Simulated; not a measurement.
## A series of single points on InGa$_{3}$N$_{4}$

System: InGa$_{3}$N$_{4}$ (P1, 8 atoms in the cell).
Method: DFT PBEsol, scalar-relativistic, plane waves, PAW, no spin polarisation.

The 5 runs differ only in the geometry, by a shift of atoms along one path in a fixed cell. The shift s is measured from run 3: Ga2 moves along the Cartesian direction (1.00, 0.00, 0.00), and In1, Ga3, Ga4, N5, N6, N7 and N8 with it in fixed proportion. The structure derives from a Materials Project entry.

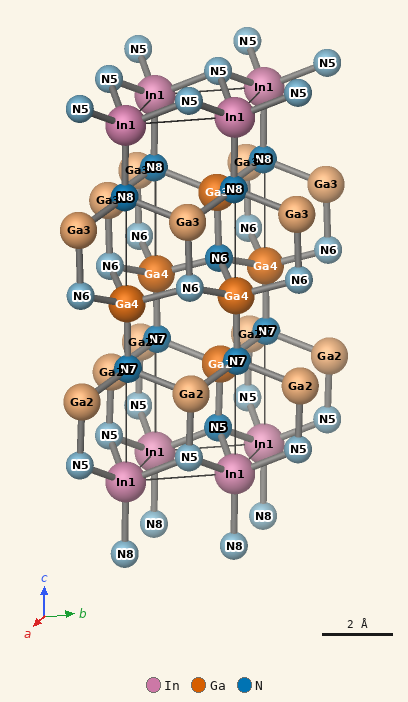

Figure 1. The structure of run 3 (ball-and-stick view of the cell of the calculation, set on other vectors, seen slightly off an axis; neighbours outside the cell are drawn fainter; atoms are numbered from 1 in the order of the input). An atom can appear more than once, as a periodic image.

**Input of run 3**
```yaml
crystal:
  lattice:
    - [3.2639862976, 0.0, 0.0]
    - [-1.6319931488, 2.8266950513, 0.0]
    - [0.0, 0.0, 10.7134442895]
  atoms:
    - { symbol: In, position: [-0.007002434, 0.0, 0.9978595314] }
    - { symbol: Ga, position: [0.6896447043, 0.3333333333, 0.2593647527] }
    - { symbol: Ga, position: [0.6459830208, 0.3333333333, 0.7380161631] }
    - { symbol: Ga, position: [0.0088024945, 0.0, 0.4985515034] }
    - { symbol: "N", position: [0.6615863111, 0.3333333333, 0.0798371275] }
    - { symbol: "N", position: [0.6726641298, 0.3333333333, 0.5561001565] }
    - { symbol: "N", position: [0.020753589, 0.0, 0.3167078635] }
    - { symbol: "N", position: [-0.0195076876, 0.0, 0.7953639019] }
basis:
  ecutwfc: 420
kpoints:
  mp_grid: { grid: [12, 12, 4] }
hamiltonian:
  xc: pbesol
scf:
  occupations: { method: gaussian, width: 0.05 }
output:
  forces: true
  stress: true
  eigenvalues: true
```

Command:
```bash
dft run input.yaml --threads 2 --pin off --max-ram 5120MiB --backend cpu --events-out ev --progress --plain --runs-dir out
```

Run 4 differs from it as follows:
```diff
-    - { symbol: In, position: [-0.007002434, 0.0, 0.9978595314] }
-    - { symbol: Ga, position: [0.6896447043, 0.3333333333, 0.2593647527] }
-    - { symbol: Ga, position: [0.6459830208, 0.3333333333, 0.7380161631] }
-    - { symbol: Ga, position: [0.0088024945, 0.0, 0.4985515034] }
-    - { symbol: "N", position: [0.6615863111, 0.3333333333, 0.0798371275] }
-    - { symbol: "N", position: [0.6726641298, 0.3333333333, 0.5561001565] }
-    - { symbol: "N", position: [0.020753589, 0.0, 0.3167078635] }
-    - { symbol: "N", position: [-0.0195076876, 0.0, 0.7953639019] }
+    - { symbol: In, position: [-0.0210073019, 0.0, 0.9978595314] }
+    - { symbol: Ga, position: [0.7356007796, 0.3333333333, 0.2593647527] }
+    - { symbol: Ga, position: [0.604615729, 0.3333333333, 0.7380161631] }
+    - { symbol: Ga, position: [0.0264074834, 0.0, 0.4985515034] }
+    - { symbol: "N", position: [0.6514256, 0.3333333333, 0.0798371275] }
+    - { symbol: "N", position: [0.6846590562, 0.3333333333, 0.5561001565] }
+    - { symbol: "N", position: [0.0622607669, 0.0, 0.3167078635] }
+    - { symbol: "N", position: [-0.0585230629, 0.0, 0.7953639019] }
```

**Results, with one run withheld**

```csv
run,shift s of Ga2 (Å),"free energy per atom, from the lowest run given (meV)",pressure (GPa),gap on the mesh (eV),force along the path (eV/Å)
1,−0.3750,32.10,−0.49,0.54,1.837
2,−0.2250,6.38,−0.13,0.63,0.909
3,0.0000,0.00,−0.03,0.66,−0.452
4,0.1500,?,?,?,?
5,0.1875,24.03,−0.38,0.57,−1.604
```

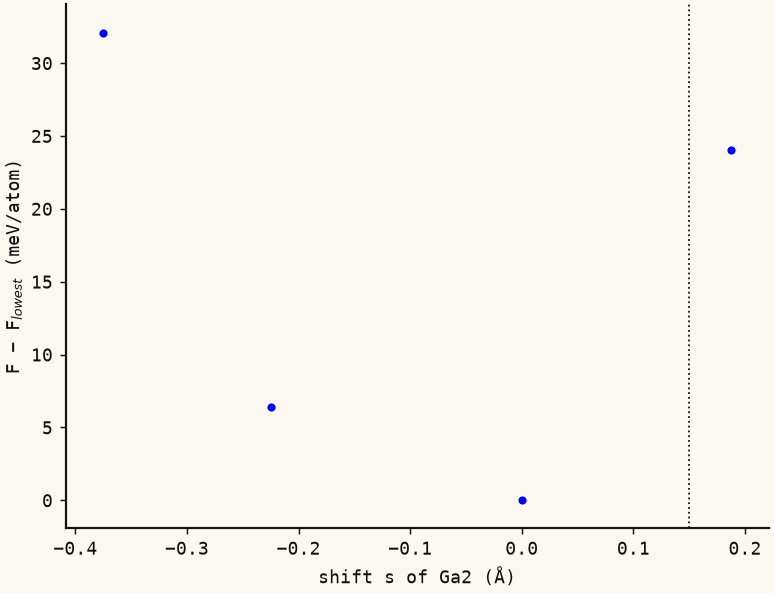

Figure 2. Free energy per atom of the runs given; the dotted line marks run 4.

Estimate the energy of run 4 from the others.

A quadratic polynomial in the coordinate, fitted to the 4 runs given, misses them by at most 0.03 meV per atom. With x = s + 0.1031, it reads F = −1.8575 − 21.424 x + 380.37 x² (meV per atom). At run 4 it gives 17.09 meV per atom, and the run itself gives 17.06. The slope of the fit gives a force −dF/ds of −1.369 eV/Å along the path (summed over the atoms that move), and the printed forces give −1.371 eV/Å. The fit has its minimum at s = −0.0749 Å. The gap on the mesh lies between 0.54 eV (run 1) and 0.66 eV (run 3); run 4 has 0.59 eV. These are gaps of this functional on this mesh, which can miss the band edges; they aren't the measured gap.

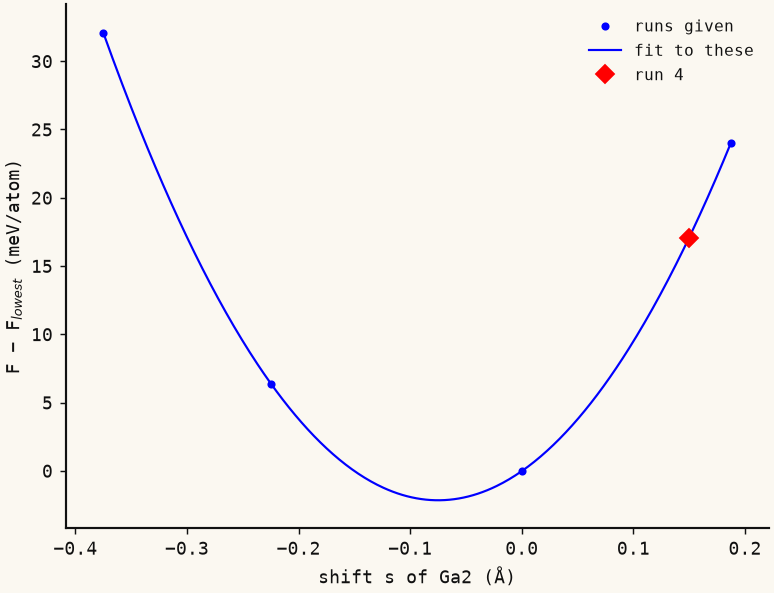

Figure 3. The fit and the withheld run.

**Output, shortened to warnings, some set-up lines, iterations and results (run 4)**
```
Basis set: ecut = 420 eV, 1955 PW (Γ), exchange–correlation on 48×48×144 points (8 copies of the dense FFT grid, shifted against one another)
Symmetry: 1 space group operations
k-points: 292 of 576 (time reversal used)
Initial density: superposition of atomic densities (neutral atoms: chi_scale 0, normalization atom), corrected by the library's trained network
[...]
SCF iter   1: F=—  HF=-18271.851496 eV  |F-HF|=—  |Δ(HF+E_count)|=         —  Δρ=1.32e-2  dr2=1.75e-1  ethr=1.77e-3  ⟨swp⟩=6.4  Hψ=48946  notcnv=0  defer=14
SCF iter   2: F=—  HF=-18271.809845 eV  |F-HF|=—  |Δ(HF+E_count)|=   4.17e-2  Δρ=4.92e-3  dr2=2.89e-2  ethr=2.44e-4  ⟨swp⟩=2.1  Hψ=17070  notcnv=0  defer=978
SCF iter   3: F=—  HF=-18271.802867 eV  |F-HF|=—  |Δ(HF+E_count)|=   6.98e-3  Δρ=1.02e-3  dr2=8.34e-4  ethr=4.01e-5  ⟨swp⟩=2.0  Hψ=16714  notcnv=0  defer=686
SCF iter   4: F=—  HF=-18271.802697 eV  |F-HF|=—  |Δ(HF+E_count)|=   1.70e-4  Δρ=4.39e-4  dr2=2.38e-4  ethr=1.16e-6  ⟨swp⟩=2.0  Hψ=18527  notcnv=0  defer=686
SCF iter   5: F=—  HF=-18271.802645 eV  |F-HF|=—  |Δ(HF+E_count)|=   5.14e-5  Δρ=1.22e-4  dr2=2.77e-5  ethr=3.30e-7  ⟨swp⟩=2.1  Hψ=21337  notcnv=0  defer=686
SCF iter   6: F=—  HF=-18271.802656 eV  |F-HF|=—  |Δ(HF+E_count)|=   1.03e-5  Δρ=3.26e-5  dr2=1.38e-6  ethr=3.85e-8  ⟨swp⟩=2.7  Hψ=20507  notcnv=0  defer=686
SCF iter   7: F=-18271.802656 eV  HF=-18271.802656 eV  |F-HF|=3.83e-8  |Δ(HF+E_count)|=   3.01e-8  Δρ=7.44e-6  dr2=6.39e-8  ethr=1.39e-10  ⟨swp⟩=8.5  Hψ=64216  notcnv=0
SCF 1 converged in 7 iterations: F = -18271.802656 eV  dr2 = 6.39e-8
SCF converged after 7 iterations
Free energy (F): -18271.802656 eV
Harris-Foulkes:  -18271.802656 eV  (|F-HF|=3.83e-8)
Internal energy: -18271.802656 eV  (E = F + TS)
E sigma→0 (E₀):  -18271.802656 eV
Fermi energy:    10.263301 eV
--- Per-component energies (eV) ---
  E_band       = -22.312860
  E_kinetic    = 1112.679842
  E_local      = -7214.782312  (includes V_loc(G=0)·N_el)
  E_nonlocal   = 1843.151041
  E_hartree    = 3225.745564
  E_xc         = -654.452680
  E_vxc        = -575.594553  (∫ρ·V_xc dr)
  E_paw        = -10438.081614  (= ΣΔE_a)
  E_vpaw       = -1639.254792  (= ΣTr[D̂ρ^β])
  E_aug_tail   = 0.000189  (compensation charges beyond the density's cutoff)
  E_ewald      = -6148.999918
  E_core_change = 2.937231  (= ΣΔE_core)
  E_smearing   = -0.000000  (= −TS)
  E_closure    = 0.000000  (closes the sum)
  Σ components = -18271.802656   (vs F -18271.802656, Δ=0.00e0)
--- Forces (eV/Å), atoms counted from 1 ---
  atom   1  In     0.27349051    -0.04484830    -0.05404424
  atom   2  Ga    -0.56647103     0.03086887    -0.14087785
  atom   3  Ga     0.50389929     0.02879602    -0.08595279
  atom   4  Ga    -0.20813937    -0.05925560    -0.03171068
  atom   5  N      0.04019176     0.04056712     0.18504444
  atom   6  N     -0.03786692     0.05666207     0.11471497
  atom   7  N     -0.09898547    -0.02938589     0.00758912
  atom   8  N      0.09388509    -0.02340455     0.00526803
  max |Σ_I F_I| component: 3.10e-5 eV/Å
--- Stress (GPa, compression-positive) ---
       -0.602486      -0.109530       0.589782
       -0.109530       0.075120       0.040117
        0.589782       0.040117      -0.333077
  P = ⅓ Tr σ = -0.2868 GPa (-2.868 kbar)
```

Timing: 5 timed runs behind this (PBEsol single point; inputs of 8 atoms) took 68 to 71 s of wall time each (median 69 s), on 2 threads of Arm Neoverse V1. The hosts were shared with other jobs. The program was a development build.
